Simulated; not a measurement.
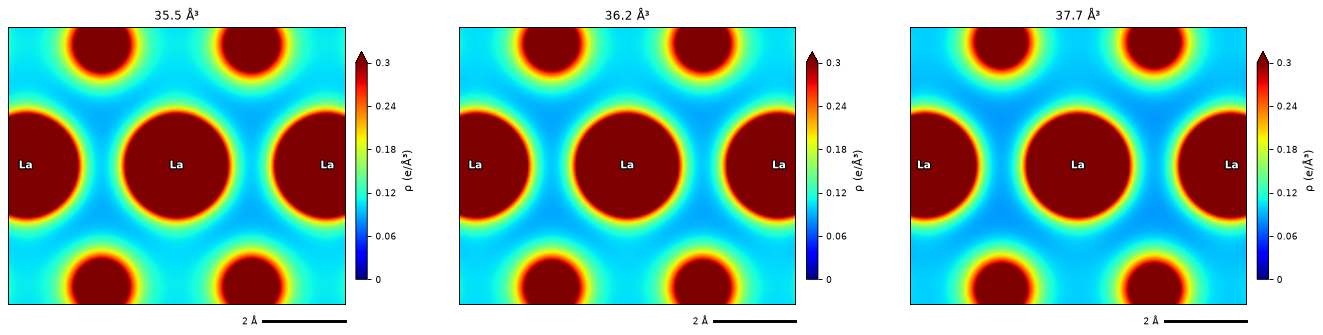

La. The valence pseudo-density of cells scaled evenly to different volumes (given per atom above each panel), on the (100) plane of each (indices in the axes of the cell below), at one length scale and on one colour scale.

All numbers below come from Kohn-Sham DFT of a periodic cell, PBE, built-in PAW earlier set.

The largest cell:

```
CELL_PARAMETERS angstrom
3.77484 0.00000 0.00000
-1.88742 3.26910 0.00000
0.00000 0.00000 6.11020
ATOMIC_POSITIONS crystal
La 0.66667 0.33333 0.75000
La 0.33333 0.66667 0.25000
```

| volume (Å³/atom) | La–La contact in the plane (Å) | ρ at its midpoint (e/Å³) | pressure (GPa) | 
| --- | --- | --- | --- |
| 35.48 | 3.699 | 0.101 | 1.8 | 
| 36.22 | 3.725 | 0.098 | 1.2 | 
| 36.96 | 3.750 | ? | ? | 
| 37.70 | 3.775 | 0.092 | 0.2 | 

**What values belong in the row with question marks?**

Over the known rows ln ρ falls by 1.23 per Å of La–La distance (a least-squares line), which gives 0.095 e/Å³ at 3.750 Å; the calculation gives 0.095 e/Å³. For the pressure, a straight line in volume between the neighbouring rows gives 0.7 GPa; the calculation gives 0.7.

Run times: 4 timed runs behind this (PBE single point; inputs of 2 atoms) took 2.6 to 3 s of wall time each, on 2 threads of Arm Neoverse V2. Launch command: `dft run input.yaml --threads 2 --pin off --max-ram 5632MiB --backend cpu --events-out ev --progress --plain --runs-dir out`. The hosts were shared, and the program was a development build.
